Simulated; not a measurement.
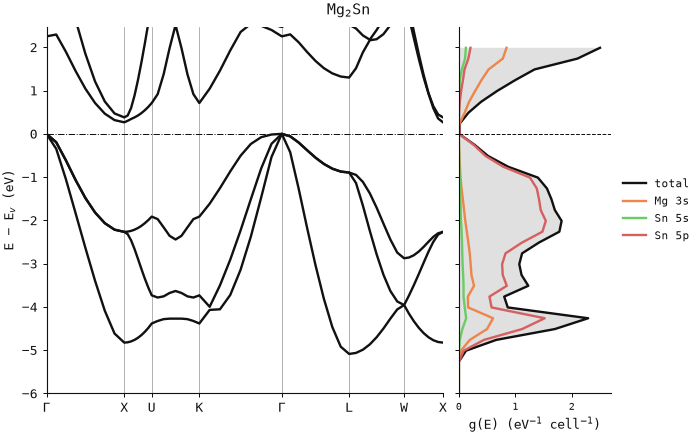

Band structure and density of states. Energies are counted from the top of the valence band. The path runs straight from each named point to the next. The partial curves are projected on Löwdin-orthogonalised atomic shells; they sum to less than the total at higher energies, where shells without a projector contribute.

> Which Bravais lattice do the labels of the path belong to?

A face-centred cubic lattice: the path Γ–X–U–K–Γ–L–W–X runs through the special points of its Brillouin zone.

System: Mg$_{2}$Sn, space group Fm-3m, 3 atoms in the cell; a = 4.72 Å, b = 4.72 Å, c = 4.72 Å, α = 60.00°, β = 60.00°, γ = 60.00°.

Computed with an electronic-structure code: DFT with r2SCAN, PAW plane waves, no spin polarisation, 9×9×9 k mesh, 500 eV cutoff, Fermi-Dirac smearing of 0.1 eV.

> What does the band structure say about the gap?

The bands leave a gap. The gap along this path is 0.27 eV and indirect, from the valence-band top at Γ to the conduction-band bottom at X; the smallest direct gap is 2.19 eV, at L.

> How wide is the upper valence band?

The upper group of valence states starts about 5.0 eV under the valence-band top, with a gap beneath it; it holds about 6 electrons a cell.

> What are the direct gaps at X, K and U?

The direct gaps are 2.53 eV at X, 2.62 eV at K and 2.62 eV at U.

> Which states form the top of the valence band?

By projected weight, the top eV of the valence band is Sn 5p almost alone.

Time and hardware: the run behind this (3 atoms in its input) needed 20 s (wall time) on one thread (processor not recorded). The program was a development build.
